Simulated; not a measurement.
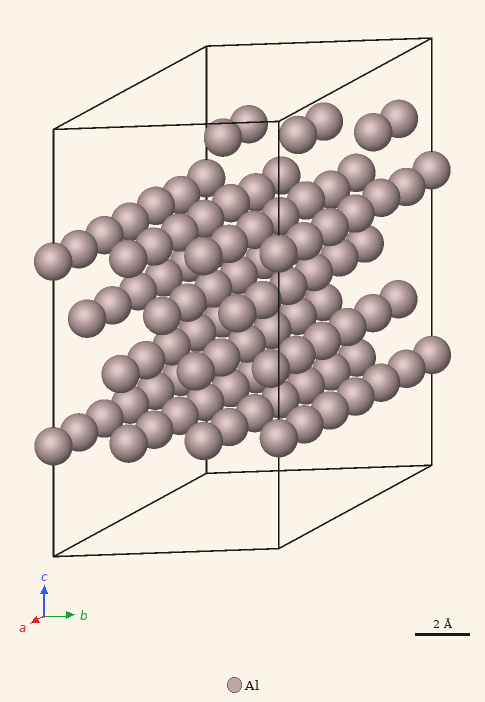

Figure 1. The structure as given in the input (spheres-only view of the 1 × 3 repeat of the cell, with the vacuum cut short, seen slightly off an axis). An atom can appear more than once, as a periodic image.

Run report: Al, single-point calculation (part 1 of 2)

Al (slab, 26 atoms in the cell), computed with DFT, PBEsol, plane waves, PAW, spin-polarised.

The structure derives from an entry of the Crystallography Open Database. Some settings of this run were made unusual or wrong on purpose.

The input
```yaml
crystal:
  lattice:
    - [17.0366954455, 0.0, 0.0]
    - [-1.4197246205, 2.4590351754, 0.0]
    - [0.0, 0.0, 21.2736023877]
  atoms:
    - { symbol: Al, position: [0.0, 0.0, 0.0705099199] }
    - { symbol: Al, position: [0.0555555556, 0.6666666668, 0.1794900801] }
    - { symbol: Al, position: [0.1103595743, 0.3310787228, 0.2883811302] }
    - { symbol: Al, position: [0.1666666667, 1.0000000001, 0.0705099199] }
    - { symbol: Al, position: [0.2222222222, 0.6666666666, 0.1794900801] }
    - { symbol: Al, position: [0.2782844101, 0.3348532302, 0.2886910694] }
    - { symbol: Al, position: [0.3333333333, 0.9999999999, 0.0705099199] }
    - { symbol: Al, position: [0.3888888889, 0.6666666667, 0.1794900801] }
    - { symbol: Al, position: [0.4445023578, 0.3335070733, 0.287131746] }
    - { symbol: Al, position: [0.5, 1.0, 0.0705099199] }
    - { symbol: Al, position: [0.5555555556, 0.6666666668, 0.1794900801] }
    - { symbol: Al, position: [0.6106098597, 0.331829579, 0.2872438249] }
    - { symbol: Al, position: [0.6666666667, 1.0000000001, 0.0705099199] }
    - { symbol: Al, position: [0.7222222222, 0.6666666666, 0.1794900801] }
    - { symbol: Al, position: [0.7763221018, 0.3289663053, 0.2867460273] }
    - { symbol: Al, position: [0.8333333333, 0.9999999999, 0.0705099199] }
    - { symbol: Al, position: [0.8888888889, 0.6666666667, 0.1794900801] }
    - { symbol: Al, position: [0.9443805958, 0.3331417873, 0.2878857328] }
    - { symbol: Al, position: [-0.0050707321, -0.0152121964, 0.3987950589] }
    - { symbol: Al, position: [0.1658872265, -0.0023383206, 0.3942220979] }
    - { symbol: Al, position: [0.3369236008, 0.0107708024, 0.4003011252] }
    - { symbol: Al, position: [0.5006128069, 0.0018384207, 0.3965464293] }
    - { symbol: Al, position: [0.6652290589, -0.0043128232, 0.3968857839] }
    - { symbol: Al, position: [0.8303413129, -0.0089760613, 0.3962880903] }
    - { symbol: Al, position: [0.0641878165, 0.6925634496, 0.5018598427] }
    - { symbol: Al, position: [0.2269143678, 0.6807431034, 0.502213584] }
basis:
  ecutwfc: 420
kpoints:
  mp_grid: { grid: [2, 12, 1] }
hamiltonian:
  xc: pbesol
scf:
  occupations: { method: gaussian, width: 0.1 }
  max_iter: 75
output:
  forces: true
  eigenvalues: true
efield:
  axis: 3
  dipole_correction: true
  ramp_width: 0.04
magnetization:
  spin_polarized: true
  initial_magnetization: 15
```

Launched with:
```bash
dft run input.yaml --threads 4 --pin off --max-ram 11264MiB --backend cpu --events-out ev --progress --plain --runs-dir out
```

Output
```
Engine: dft, aarch64-unknown-linux-gnu
Pseudopotentials: kind: paw
Pseudopotential: Al, paw, valence charge 3, recommended cutoff 420 eV (normal), Al.paw
Functional definition: PBEsol
  exchange = pbesol_x
  correlation = pbesol_c
Crystal: 26 atoms, lattice volume = 891.233 Å³
Basis set: ecut = 420 eV, 17515 PW (Γ), exchange–correlation on 240×40×288 points (8 copies of the dense FFT grid, shifted against one another)
Bands: 73, of which v1, the nominal top of the filled ones, is band 39 counted from 1 (38 counted from 0)
Symmetry: 2 space group operations
k-points: 11 of 24 (time reversal used)
Non-local potential: Al, projectors of the file, l = 0: 2, l = 1: 2, l = 2: 1
PAW form: soft (Blöchl's): semilocal exchange-correlation on the pseudo side does not see the compensation charge
PAW frozen core: Al, regenerated for the run's functional, and the local potential with it (the file was generated under x = pbe(κ = 0.804, μ = 0.2195149727645171), c = pbe(β = 0.06672455060314922))
PAW one-centre angular grid: Al, 110 points (default); XC on 64 Gauss nodes
Initial density: superposition of atomic densities (neutral atoms: chi_scale 0, normalization atom)
Starting moments: Σ|m| = 15 μB on 26 of 26 sites
Initial wavefunctions: pseudopotential atomic-orbital guess
Functional: x = pbesol(κ = 0.804, μ = 0.12345679012345678), c = pbesol(β = 0.046)
SCF iter   1: F=—  HF=-13629.755766 eV  |F-HF|=—  |Δ(HF+E_count)|=         —  Δρ=1.07e-2 (↑1.07e-2 ↓9.44e-3)  dr2=3.26e1  dr2_m=2.42e-2  M=15.000 μB ∫|m|=15.000 μB  β_m=1.00  ethr=3.10e-3  p=-0.000 e·Å  D=-6.44e-8 V/Å  ΔV_dip=0.00 eV  dr2_dipole=2.12e-1  V_vac-E_F(+/−)=5.78/5.78 eV  ⟨swp⟩=11.3  Hψ=10360  notcnv=0  defer=20
efield: sawtooth ramp at fractional position 0.7664 (placed from the atoms, in the widest stretch of the axis that holds none; the zero of the levels goes with the place), width 0.0400; the density the first Hamiltonian is built on has a dipole p = -0.000 e·Å; the dipole correction subtracts the counter field D = -6.44e-8 V/Å, which shifts the + side's vacuum level by +0.00 eV against the − side's; the planar-averaged density in the ramp window peaks in size at 5.2e-5 e/Å³
preconditioner: auto → LDOS  [metal: Δε(μ)=0.019 eV  Ē_g=7.413 eV  σ=0.100 eV  W_gap=0.11  n_scr=84 (ndim 8)  ℏωp=11.0 eV  f_vac=0.379  D(μ)=10.23/eV (n_scr^D=50)]
spin=Collinear: LDOS preconditioning applied to the charge; magnetization (m = ρ↑ − ρ↓) channel mixes plain (no charge-response kernel on spin).
SCF iter   2: F=—  HF=-13632.706380 eV  |F-HF|=—  |Δ(HF+E_count)|=         —  Δρ=1.17e-2 (↑1.03e-2 ↓1.17e-2)  dr2=1.48e1  dr2_m=5.99e-1  M=3.485 μB ∫|m|=3.485 μB  β_m=0.30  ethr=3.10e-3  p=-0.005 e·Å  D=-1.03e-3 V/Å  ΔV_dip=0.02 eV  dr2_dipole=7.79e-2  V_vac-E_F(+/−)=5.77/5.75 eV  ⟨swp⟩=2.9  Hψ=2465  notcnv=0  defer=423
Mixer restart at iter 2: flushing history
SCF iter   3: F=—  HF=-13632.336485 eV  |F-HF|=—  |Δ(HF+E_count)|=   3.70e-1  Δρ=8.50e-3 (↑7.50e-3 ↓8.50e-3)  dr2=5.76e0  dr2_m=3.43e-1  M=2.800 μB ∫|m|=2.800 μB  β_m=0.30  ethr=3.10e-3  p=0.001 e·Å  D=2.25e-4 V/Å  ΔV_dip=-0.00 eV  dr2_dipole=5.09e-2  V_vac-E_F(+/−)=5.20/5.20 eV  ⟨swp⟩=2.0  Hψ=1554  notcnv=0  defer=423  κ⁻¹=1.0e0(r=1)
SCF iter   4: F=—  HF=-13632.038434 eV  |F-HF|=—  |Δ(HF+E_count)|=   2.98e-1  Δρ=5.30e-3 (↑5.19e-3 ↓5.30e-3)  dr2=1.15e-1  dr2_m=2.03e-1  M=2.165 μB ∫|m|=2.165 μB  β_m=0.30  ethr=3.10e-3  p=0.007 e·Å  D=1.43e-3 V/Å  ΔV_dip=-0.03 eV  dr2_dipole=1.30e-3  V_vac-E_F(+/−)=4.21/4.24 eV  ⟨swp⟩=3.0  Hψ=2240  notcnv=0  defer=425  κ⁻¹=2.3e-3(r=2)
SCF iter   5: F=—  HF=-13632.290976 eV  |F-HF|=—  |Δ(HF+E_count)|=   2.53e-1  Δρ=4.05e-3 (↑3.92e-3 ↓4.05e-3)  dr2=3.31e-2  dr2_m=1.25e-1  M=1.623 μB ∫|m|=1.623 μB  β_m=0.30  ethr=1.47e-4  p=0.000 e·Å  D=9.07e-5 V/Å  ΔV_dip=-0.00 eV  dr2_dipole=5.89e-4  V_vac-E_F(+/−)=4.23/4.24 eV  ⟨swp⟩=2.2  Hψ=2399  notcnv=0  defer=452  κ⁻¹=1.1e-3(r=3)
SCF iter   6: F=—  HF=-13632.441767 eV  |F-HF|=—  |Δ(HF+E_count)|=   1.51e-1  Δρ=3.08e-3 (↑3.05e-3 ↓3.08e-3)  dr2=7.06e-3  dr2_m=7.60e-2  M=1.209 μB ∫|m|=1.209 μB  β_m=0.30  ethr=4.24e-5  p=-0.003 e·Å  D=-5.64e-4 V/Å  ΔV_dip=0.01 eV  dr2_dipole=1.00e-6  V_vac-E_F(+/−)=4.17/4.15 eV  ⟨swp⟩=2.1  Hψ=1767  notcnv=0  defer=452  κ⁻¹=3.9e-5(r=4)
SCF iter   7: F=—  HF=-13632.533922 eV  |F-HF|=—  |Δ(HF+E_count)|=   9.22e-2  Δρ=2.38e-3 (↑2.36e-3 ↓2.38e-3)  dr2=2.61e-3  dr2_m=4.56e-2  M=0.912 μB ∫|m|=0.913 μB  β_m=0.30  ethr=9.05e-6  p=-0.003 e·Å  D=-5.34e-4 V/Å  ΔV_dip=0.01 eV  dr2_dipole=3.57e-9  V_vac-E_F(+/−)=4.15/4.14 eV  ⟨swp⟩=2.2  Hψ=1785  notcnv=0  defer=452  κ⁻¹=3.1e-5(r=5)
SCF iter   8: F=—  HF=-13632.589586 eV  |F-HF|=—  |Δ(HF+E_count)|=   5.57e-2  Δρ=1.83e-3 (↑1.82e-3 ↓1.83e-3)  dr2=6.09e-4  dr2_m=2.70e-2  M=0.696 μB ∫|m|=0.697 μB  β_m=0.39  ethr=3.35e-6  p=-0.004 e·Å  D=-8.37e-4 V/Å  ΔV_dip=0.02 eV  dr2_dipole=6.01e-10  V_vac-E_F(+/−)=4.15/4.13 eV  ⟨swp⟩=2.9  Hψ=2106  notcnv=0  defer=452
Mixer restart at iter 8: flushing history
spin-set hold released at iteration 8 (site moments contracting): the magnetisation degrees of freedom join the quasi-Newton model from the next iteration; the mixer history was flushed
SCF iter   9: F=—  HF=-13632.631176 eV  |F-HF|=—  |Δ(HF+E_count)|=   4.16e-2  Δρ=1.28e-3 (↑1.27e-3 ↓1.28e-3)  dr2=6.79e-4  dr2_m=1.32e-2  M=0.484 μB ∫|m|=0.485 μB  β_m=0.65  ethr=7.80e-7  p=-0.004 e·Å  D=-8.86e-4 V/Å  ΔV_dip=0.02 eV  dr2_dipole=1.46e-7  V_vac-E_F(+/−)=4.15/4.13 eV  ⟨swp⟩=2.0  Hψ=1898  notcnv=0  defer=452
density mixer auto → msr1: a metal under ldos (density of states about μ 1.01 of a free-electron gas's, 84 screened modes)
SCF iter  10: F=—  HF=-13632.671313 eV  |F-HF|=—  |Δ(HF+E_count)|=   4.01e-2  Δρ=9.58e-5 (↑9.58e-5 ↓9.14e-5)  dr2=1.32e-4  dr2_m=6.57e-5  M=0.018 μB ∫|m|=0.046 μB  β_m=0.71  ethr=7.80e-7  p=-0.005 e·Å  D=-9.82e-4 V/Å  ΔV_dip=0.02 eV  dr2_dipole=3.43e-7  V_vac-E_F(+/−)=4.15/4.13 eV  ⟨swp⟩=3.9  Hψ=2703  notcnv=0  defer=452
SCF iter  11: F=—  HF=-13632.671531 eV  |F-HF|=—  |Δ(HF+E_count)|=   2.18e-4  Δρ=5.14e-5 (↑5.14e-5 ↓5.09e-5)  dr2=5.18e-6  dr2_m=2.10e-5  M=0.008 μB ∫|m|=0.025 μB  β_m=0.85  ethr=1.69e-7  p=-0.005 e·Å  D=-1.00e-3 V/Å  ΔV_dip=0.02 eV  dr2_dipole=4.54e-7  V_vac-E_F(+/−)=4.15/4.13 eV  ⟨swp⟩=2.0  Hψ=1943  notcnv=0  defer=452
SCF iter  12: F=—  HF=-13632.671581 eV  |F-HF|=—  |Δ(HF+E_count)|=   4.99e-5  Δρ=1.79e-5 (↑1.76e-5 ↓1.79e-5)  dr2=5.52e-6  dr2_m=2.39e-6  M=0.005 μB ∫|m|=0.010 μB  β_m=0.91  ethr=6.64e-9  p=-0.005 e·Å  D=-9.94e-4 V/Å  ΔV_dip=0.02 eV  dr2_dipole=5.47e-8  V_vac-E_F(+/−)=4.15/4.13 eV  ⟨swp⟩=3.1  Hψ=3304  notcnv=0  defer=507
SCF iter  13: F=—  HF=-13632.671593 eV  |F-HF|=—  |Δ(HF+E_count)|=   1.24e-5  Δρ=5.97e-6 (↑5.73e-6 ↓5.97e-6)  dr2=4.50e-7  dr2_m=2.64e-7  M=0.002 μB ∫|m|=0.003 μB  β_m=0.96  ethr=6.64e-9  p=-0.005 e·Å  D=-9.99e-4 V/Å  ΔV_dip=0.02 eV  dr2_dipole=3.48e-9  V_vac-E_F(+/−)=4.15/4.13 eV  ⟨swp⟩=2.2  Hψ=2014  notcnv=0  defer=507
SCF iter  14: F=—  HF=-13632.671595 eV  |F-HF|=—  |Δ(HF+E_count)|=   1.63e-6  Δρ=1.48e-6 (↑1.48e-6 ↓1.43e-6)  dr2=8.46e-8  dr2_m=1.43e-8  M=0.000 μB ∫|m|=0.001 μB  β_m=0.92  ethr=1.28e-10  p=-0.005 e·Å  D=-1.00e-3 V/Å  ΔV_dip=0.02 eV  dr2_dipole=7.03e-9  V_vac-E_F(+/−)=4.15/4.13 eV  ⟨swp⟩=43.9  Hψ=16106  notcnv=0
SCF iter  15: F=—  HF=-13632.671595 eV  |F-HF|=—  |Δ(HF+E_count)|=   8.63e-8  Δρ=4.94e-7 (↑4.94e-7 ↓4.71e-7)  dr2=2.87e-9  dr2_m=1.80e-9  M=0.000 μB ∫|m|=0.000 μB  β_m=0.96  ethr=1.08e-10  p=-0.005 e·Å  D=-9.99e-4 V/Å  ΔV_dip=0.02 eV  dr2_dipole=1.22e-10  V_vac-E_F(+/−)=4.15/4.13 eV  ⟨swp⟩=7.0  Hψ=5355  notcnv=0
SCF iter  16: F=—  HF=-13632.671595 eV  |F-HF|=—  |Δ(HF+E_count)|=   1.11e-8  Δρ=1.63e-7 (↑1.45e-7 ↓1.63e-7)  dr2=5.19e-10  dr2_m=1.75e-10  M=-0.000 μB ∫|m|=0.000 μB  β_m=0.98  ethr=3.67e-12  p=-0.005 e·Å  D=-9.99e-4 V/Å  ΔV_dip=0.02 eV  dr2_dipole=8.33e-13  V_vac-E_F(+/−)=4.15/4.13 eV  ⟨swp⟩=4.1  Hψ=3815  notcnv=0
SCF iter  17: F=-13632.671595 eV  HF=-13632.671595 eV  |F-HF|=2.00e-11  |Δ(HF+E_count)|=   1.09e-9  Δρ=3.88e-8 (↑3.78e-8 ↓3.88e-8)  dr2=6.06e-11  dr2_m=9.57e-12  M=-0.000 μB ∫|m|=0.000 μB  ethr=1.00e-12  p=-0.005 e·Å  D=-9.99e-4 V/Å  ΔV_dip=0.02 eV  dr2_dipole=5.88e-13  V_vac-E_F(+/−)=4.15/4.13 eV  ⟨swp⟩=3.3  Hψ=3076  notcnv=0
WARN: efield: at this solve's end the planar-averaged density reaches 1.44e-5 e/Å³ inside the ramp window [0.7194, 0.8534] (bound 1e-5 e/Å³); the window's nearer edge stands 4.62 Å from this solve's nearest atom along the axis. Its work functions, free energy, forces, stress, dipole, levels and responses can be off, and this figure does not tell by how much. A short vacuum, a low `basis.ecutwfc` or `basis.ecutrho_ratio` and negative occupations (`scf.occupations.method`) can put density there. See the manual's quickstart, § The vacuum guard
SCF 1 converged in 17 iterations: F = -13632.671595 eV  dr2 = 6.06e-11
  greatest PAW one-centre occupation: 0.484 electrons in one spin orbital (limit 2), on the Al atom at site 25 (counted from 0), in its partial waves of l = 0
```

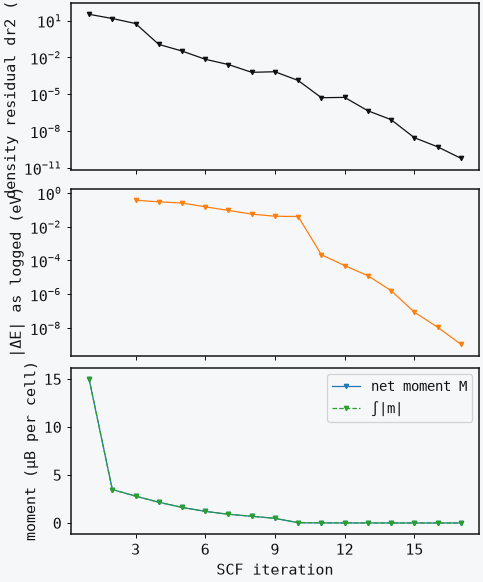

Figure 2. Convergence of the self-consistent field: density residual dr2, size of the energy change and magnetic moment against the SCF iteration. The residual falls almost steadily, with no more than small rises. The net moment goes from 15.0 to 0.0 μB per cell, and ∫|m| falls to zero.

Timing: a run of the calculation behind this (26 atoms in its input) needed 6.6 s of wall time on 4 threads of Intel Xeon 6975P-C (Granite Rapids), with a peak memory of 0.99 GiB. The host was shared, so the time is rough. The program was a development build.
